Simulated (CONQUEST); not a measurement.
**A series of single points on ZrSeS**

System: ZrSeS (6 atoms in the cell).
Method: Kohn-Sham DFT of a periodic cell, PBE, PseudoDojo NC PBE, no spin polarisation (CONQUEST 1.3).

The 7 runs differ only in the geometry, by an even scaling of the cell at fixed fractional positions. The structure derives from a Materials Project entry.

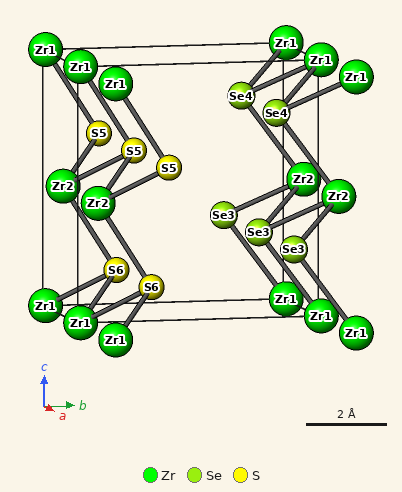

Figure 1. The structure of run 4 (ball-and-stick view of the cell of the calculation, repeated 2 × 1 × 1, seen slightly off an axis; atoms are numbered from 1 in the order of the input).

### Input of run 4
```
IO.Title ZrSeS
IO.Coordinates coords.dat
IO.FractionalAtomicCoords T
IO.Iprint 2
IO.Iprint_init 1
General.NumberOfSpecies 3
General.PseudopotentialType hamann
AtomMove.TypeOfRun static
AtomMove.FullStress T
Grid.PointsAlongX 36
Grid.PointsAlongY 60
Grid.PointsAlongZ 64
DM.SolutionMethod diagon
Diag.MPMesh T
Diag.GammaCentred T
Diag.MPMeshX 7
Diag.MPMeshY 5
Diag.MPMeshZ 4
Diag.kT 0.00183747
minE.SCTolerance 1e-6
SC.MaxIters 100
IO.AtomChargeOutput T
%block ChemicalSpeciesLabel
1 91.220 Zr
2 78.960 Se
3 32.070 S
%endblock
```

Command:
```bash
OMP_NUM_THREADS=1 Conquest
```

Lattice vectors (Å) and fractional positions of run 4:
```
   3.750024    0.000000    0.000000
   0.000000    6.234821    0.000000
   0.000000    0.000000    6.495232
Zr  0.000000  0.012510  0.000000
Zr  0.500000  0.012510  0.500000
Se  0.000000  0.753378  0.333333
Se  0.500000  0.753378  0.833333
S   0.000000  0.234112  0.666667
S   0.500000  0.234112  0.166667
```

Run 3 has the same physical settings and fractional positions; its lattice vectors (Å) are:
```
   3.724855    0.000000    0.000000
   0.000000    6.192975    0.000000
   0.000000    0.000000    6.451638
```

### Results, with one run withheld

```tsv
run	volume per atom (Å³)	free energy per atom, from the lowest run given (meV)	pressure (GPa)	gap on the mesh (eV)
1	23.792	33.63	6.57	0.50
2	24.298	16.17	4.49	0.53
3	24.804	?	?	?
4	25.311	0.01	0.79	0.58
5	25.817	0.00	−0.81	0.61
6	26.323	4.98	−2.26	0.63
7	26.829	14.12	−3.51	0.64
```

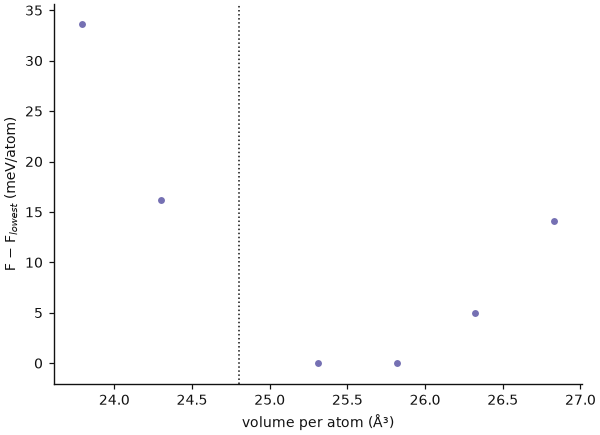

Figure 2. Free energy per atom of the runs given; the dotted line marks run 3.

What should run 3 give?

A cubic polynomial in V^(−2/3) (the Birch–Murnaghan form), fitted to the 6 runs given, misses them by at most 0.07 meV per atom. With x = V^(−2/3) − 0.11586 Å⁻², it reads F = −0.23002 + 1282.7 x + 1.0848e+06 x² − 24215 x³ (meV per atom). At run 3 it gives 5.17 meV per atom, and the run itself gives 5.17. The slope of the fit gives a pressure −dF/dV of 2.53 GPa there, and the run prints 2.57 GPa. The fit has its minimum at 25.552 Å³ per atom, where V d²F/dV² gives 80.3 GPa. Cell shape and fractional positions are held, so this is the stiffness under even scaling; the relaxed bulk modulus wasn't computed and can be far lower in a crystal of layers, chains or molecules like this one. The gap on the mesh goes, without turning, from 0.50 eV in run 1 to 0.64 eV in run 7; run 3 has 0.56 eV. These are gaps of this functional on this mesh, which can miss the band edges; they aren't the measured gap.

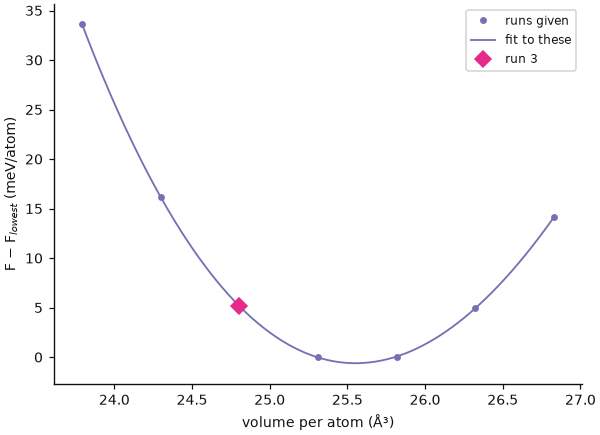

Figure 3. The fit and the withheld run.

### Some lines of the output (run 3)
```
[...]
          DFT Total Energy                 :      -366.037179255345620 Ha
          Free Energy (E-TS)               :      -366.037659662581177 Ha
          DFT Total Energy                 :      -366.037641154511562 Ha
          Free Energy (E-TS)               :      -366.037656393121097 Ha
          DFT Total Energy                 :      -366.037648072534921 Ha
          Free Energy (E-TS)               :      -366.037655389911379 Ha
          DFT Total Energy                 :      -366.037648260039020 Ha
          Free Energy (E-TS)               :      -366.037655711890636 Ha
          DFT Total Energy                 :      -366.037648515477144 Ha
          Free Energy (E-TS)               :      -366.037655313116829 Ha
          DFT Total Energy                 :      -366.037648210475822 Ha
      | Free Energy as E-TS      =      -366.037655313116829 Ha
      |* DFT total energy        =      -366.037648210475822 Ha
    force: Average pressure:      2.56608149 GPa
```

Notes: With a small basis of atomic orbitals these values can differ much from converged plane-wave results.

Cost: 7 timed runs behind this (PBE equation of state) took 73 to 88 s of wall time each (median 80 s), on one thread of Intel Xeon Platinum 8488C (Sapphire Rapids). The hosts were shared with other jobs, which can slow a run.
